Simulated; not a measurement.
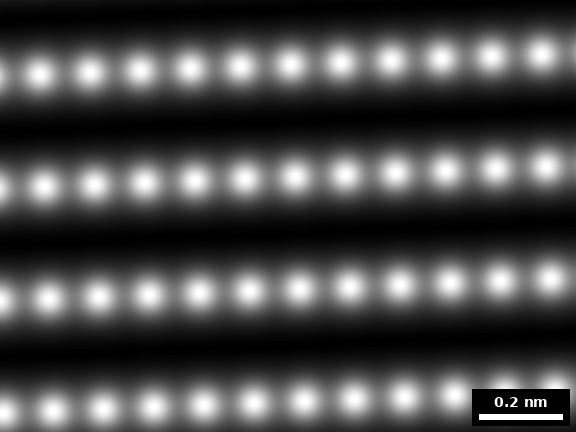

Integrated-DPC-like image of a crystal. Simulated as the projected potential of neutral atoms (B = 0.5 Å²) blurred by a 0.50 Å probe, the thin-sample limit of integrated differential phase contrast. The display is stretched by a gamma of 0.8; percentages refer to the linear signal.

Measure the repeat of the pattern.

Answer. The pattern repeats on a rectangular net of 1.2 × 2.7 Å.

What is the plane group of the image?

Answer. p2mm: mirror lines in two perpendicular directions, with twofold points where they cross.

How many columns does the smallest repeating cell hold, and how many levels of brightness?

Answer. 1 column in the primitive cell of 3.3 Å², all of one brightness.

The crystal is InP (Fm-3m, No. 225) seen along [210]. Structure: a calculation's input that goes back to an entry of the Crystallography Open Database (an earlier step may have relaxed or displaced it).

The PBEsol single point behind this (2 atoms in its input) took 3.3 s on 4 threads (processor not recorded). The program was a development build.
